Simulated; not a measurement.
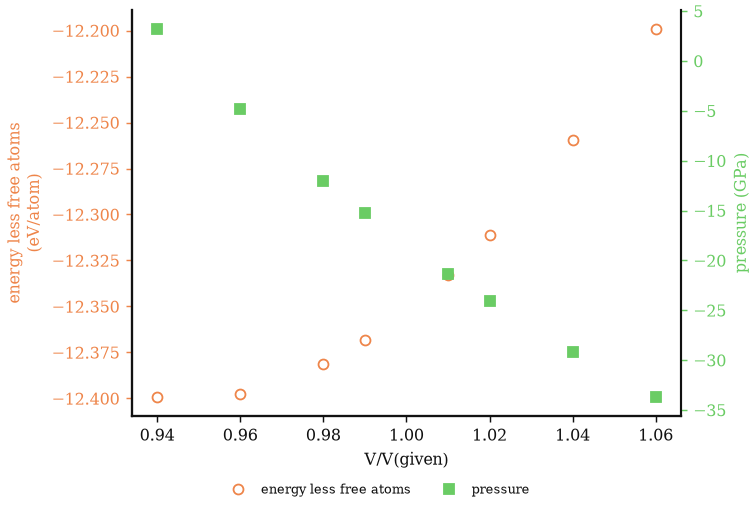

The figure shows the energy less free atoms and pressure against V/V(given) for Re, space group Fm-3m (No. 225).

Structure:
```
Re
1.0
     0.00000    1.97500    1.97500
     1.97500    0.00000    1.97500
     1.97500    1.97500    0.00000
Re
1
Direct
  0.00000 0.00000 0.00000
```

Calculation: periodic Kohn-Sham DFT of a crystal at fixed atoms, scaled to the stated factor times the given cell; pressure positive in compression, energy less spherical unpolarised free atoms. Level: PBEsol.

- method: all-electron LAPW
- relativity: scalar
- k mesh: 14×14×14
- occupations: Fermi–Dirac
- smearing width: 0.05 eV
- basis error target: 0.25 (meV/atom)
- nucleus: Gaussian

V(given) is 15.41 Å³/atom.

How does the energy less free atoms vary with V/V(given)?

It rises from −12.3993 eV/atom at V/V(given) 0.94 to −12.1991 eV/atom at 1.06.

How does the pressure vary with V/V(given)?

It falls from 3.2 GPa at V/V(given) 0.94 to −33.7 GPa at 1.06, and changes sign near 0.95.

What does the calculation give for the volume at zero pressure from a fit of the pressures?

14.6 Å³/atom.

What does the calculation give for the bulk modulus from that fit?

385 GPa.

Limits of the calculation: cell far from its zero-pressure volume; no spin-orbit coupling on heavy atoms.

Timing: 8 timed runs behind this took 18 to 19 s of wall time each (median 18 s), on one thread of Arm Neoverse V2. Launch command: `dft run input.yaml --threads 1 --pin off --max-ram 3072MiB --backend cpu --events-out ev --progress --plain --runs-dir out`. The hosts were shared, and the program was a development build.
